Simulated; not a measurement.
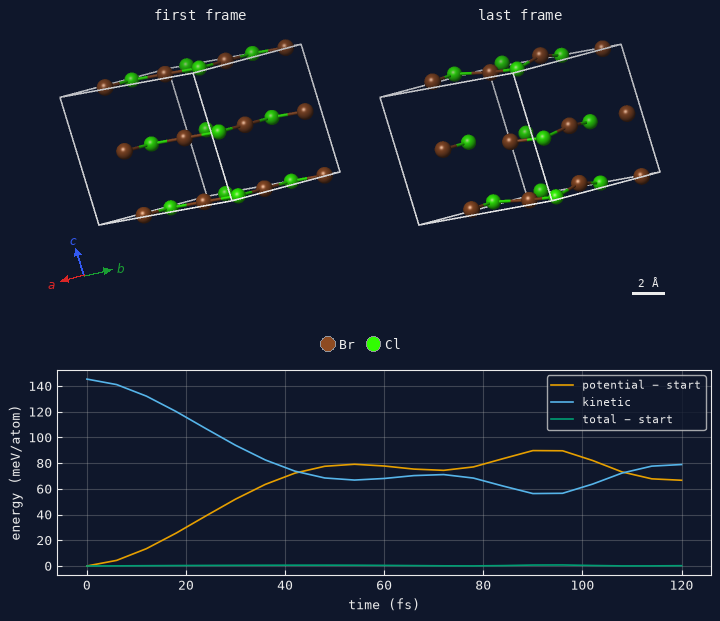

A Born-Oppenheimer molecular dynamics run of a 16-atom cell of BrCl (set up in Cmc2_1), 120 fs long. A ball-and-stick model of the simulation cell, seen from a free direction. Bonds to atoms that aren't drawn are left out.

Theory: DFT PBE+D3(BJ), scalar-relativistic, plane waves, PAW. Run with plane-wave cutoff 420 eV; k-point mesh 2 × 2 × 2; Fermi-Dirac smearing 0.103 eV; volume 1.04 times that of the reference cell; constant energy (NVE); velocities drawn for 1200 K; time step 6 fs.

Input
```yaml
crystal:
  lattice:
    - [0.0, 5.0963316172, -7.9240443159]
    - [0.0, 5.0963316172, 7.9240443159]
    - [8.1570193076, -5.0963316172, 0.0]
  atoms:
    - { symbol: Br, position: [0.3163335, 0.6898095, 0.5] }
    - { symbol: Br, position: [0.8163335, 0.1898095, 0.5] }
    - { symbol: Br, position: [0.3163335, 0.6898095, 0.0] }
    - { symbol: Br, position: [0.8163335, 0.1898095, 0.0] }
    - { symbol: Br, position: [0.5601905, 0.4336665, 0.5] }
    - { symbol: Br, position: [0.0601905, 0.9336665, 0.5] }
    - { symbol: Br, position: [0.5601905, 0.4336665, 0.0] }
    - { symbol: Br, position: [0.0601905, 0.9336665, 0.0] }
    - { symbol: Cl, position: [0.545485, 0.172009, 0.5] }
    - { symbol: Cl, position: [0.045485, 0.672009, 0.5] }
    - { symbol: Cl, position: [0.545485, 0.172009, 1.0] }
    - { symbol: Cl, position: [0.045485, 0.672009, 0.0] }
    - { symbol: Cl, position: [0.577991, 0.704515, 0.5] }
    - { symbol: Cl, position: [0.077991, 0.204515, 0.5] }
    - { symbol: Cl, position: [0.577991, 0.704515, 0.0] }
    - { symbol: Cl, position: [0.077991, 0.204515, 1.0] }
basis:
  ecutwfc: 420
kpoints:
  mp_grid: { grid: [2, 2, 2], shift: [0.5, 0.5, 0.5] }
hamiltonian:
  xc: pbe
  dispersion: d3bj
scf:
  occupations: { method: fermi_dirac, width: 0.1034 }
  lower_state_search: "off"
  convergence: { dr2_threshold: 1.0e-07 }
output:
  forces: true
  stress: true
md:
  timestep: 6.0
  n_steps: 20
  ensemble: nve
  temperature: 1200.0
  initial_velocities: maxwell_boltzmann
  seed: 32763
```

Launched with:
```bash
dft run input.yaml --threads 4 --pin off --max-ram 5120MiB --backend cpu --events-out ev --progress --plain --runs-dir out
```

### Is this trajectory numerically sound?

The total energy stays between 0 and 0.79 meV per atom of its start. A straight-line fit has a slope that amounts to +0.013 meV per atom over 120 fs (under 0.1 % of the mean kinetic energy), and the ripple about it is 0.9 % of the kinetic energy's fluctuation. With a drift under 2 % and a ripple under 7 %, the integration is accurate. The time step of 6 fs is long for the fastest vibrations here (lightest element chlorine). The mean temperature in the second half is 559 K (standard deviation 59 K). The potential energy in the second half lies on average 78.0 meV per atom above the first frame. The mean pressure there is −0.2 GPa.

Cost: 110 s on 4 threads of Intel(R) Xeon(R) Platinum 8259CL CPU @ 2.50GHz (Skylake/Cascade Lake), on a shared host, peak memory 1.4 GiB.
